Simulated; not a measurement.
System: Ta2N.

```yaml
crystal:
  lattice:
    - [3.11286, 0.00000, 0.00000]
    - [-1.55643, 2.69582, 0.00000]
    - [0.00000, 0.00000, 4.86984]
  atoms:
    - { symbol: Ta, position: [0.33333, 0.66667, 0.25471] }
    - { symbol: Ta, position: [0.66667, 0.33333, 0.74529] }
    - { symbol: N, position: [0.00000, 0.00000, 0.00000] }
```

Space group P-3m1; a cell that goes back to a database of computed crystals (as listed there, or changed since), not necessarily the ambient phase.

Computed with an electronic-structure code, Kohn-Sham DFT of a periodic cell, revPBE, built-in PAW.

### Predict the valence pseudo-density and electron localisation function between the atoms.

Ta–N (2.18 Å): ρ at the midpoint is about 0.58 e/Å³; the ELF peaks at about 0.80 in the valence shell of N, 0.6 Å from its nucleus, and drops to about 0.15 between the two atoms: no shared electron pair shows on this line.
Ta–Ta (2.99 Å): ρ is about 0.28 e/Å³ halfway; the ELF is about 0.35 at the midpoint.
Ta–Ta (3.06 Å): ρ at the midpoint is about 0.24 e/Å³; the ELF is about 0.20 at the midpoint; no localised pair shows between them.
The ELF has a maximum of about 0.75 in the space between the atoms, 1.8 Å from four Ta atoms, on no atom or two-centre bond.

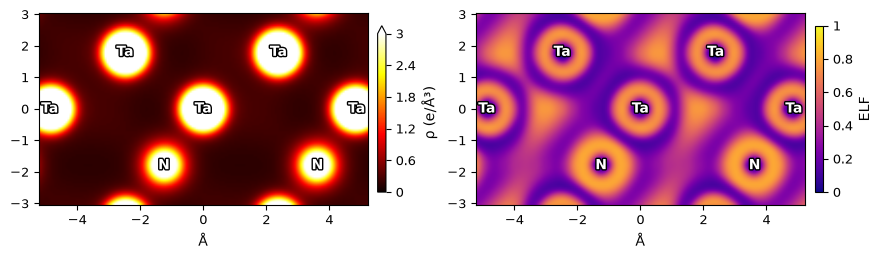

Computed valence pseudo-density and electron localisation function on the (110) plane of the conventional cell, in this order. 

The density is the valence pseudo-density of a PAW calculation; it isn't the true density close to the nuclei.

Timing: the revPBE band structure behind this (3 atoms in its input) took 12 s of wall time on 2 threads of Intel Xeon at 2.5 GHz (Skylake/Cascade Lake), with a peak memory of 0.38 GiB. Launch command: `dft run input.yaml --threads 2 --pin off --max-ram 5632MiB --backend cpu --events-out ev --progress --plain --runs-dir out`. The host was shared, and the program was a development build.
